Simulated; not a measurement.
Fe

The calculation's input:

```
crystal:
  lattice:
    - [-2.4078962338, -1.3901995388, 1.9656469218]
    - [2.4078962338, -1.3901995388, 1.9656469218]
    - [0.0, 2.7803990775, 1.9656469218]
  atoms:
    - { symbol: Fe, position: [0.0, 0.0, 0.0], spin: 4.0 }
    - { symbol: Fe, position: [0.5, 0.5, 0.0], spin: 4.0 }
    - { symbol: Fe, position: [0.5, 0.0, 0.5], spin: 4.0 }
    - { symbol: Fe, position: [0.0, 0.5, 0.5], spin: 4.0 }
basis:
  ecutwfc: 420
kpoints:
  mp_grid: { grid: [12, 12, 12] }
hamiltonian:
  xc: pbesol
scf:
  occupations: { method: gaussian, width: 0.1 }
output:
  forces: true
  stress: true
  eigenvalues: true
  populations: true
  write_density: true
  write_potential: true
  elf: true
  volumetric_format: npy
magnetization:
  spin_polarized: true
relax:
  adjacent_minimum: "off"
  f_tol: 0.015
  max_steps: 60
  cell: { stress_tol: 0.15 }
```

Command:

```sh
dft run input.yaml --threads 1 --pin off --max-ram 2560MiB --backend cpu --events-out ev --progress --plain --runs-dir out
```

Below, planes, directions and counts refer to the conventional cell (a = 3.41 Å, b = 3.41 Å, c = 3.41 Å, α = 90.01°, β = 90.01°, γ = 90.01°).

The fields are those of the relaxed geometry.

Space group Fm-3m; a cell that goes back to a database of computed crystals (as listed there, or changed since), not necessarily the ambient phase; the program warned that a starting moment wasn't kept; spin-polarised, but the moments vanished.

Theory: DFT PBEsol, scalar-relativistic, plane waves, PAW.

**What will maps of the valence pseudo-density and electron localisation function show?**

Fe–Fe (2.41 Å): the density is about 0.42 e/Å³ at the midpoint; the ELF is about 0.30 at the midpoint; no localised pair shows between them.

**Does the calculation make it a metal, or give it a gap?**

It is gapless in this calculation (a metal or semimetal).

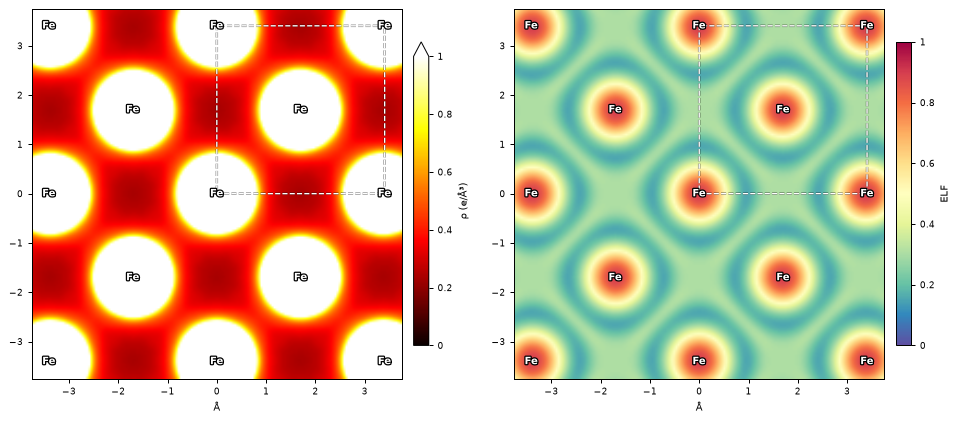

Computed valence pseudo-density and electron localisation function on the (010) plane of the conventional cell, in this order. 

Time and hardware: the PBEsol cell relaxation behind this (4 atoms in its input) took 1.9 min on one thread of Intel Xeon 6975P-C (Granite Rapids), with a peak memory of 0.8 GiB. The host was shared, and the program was a development build.
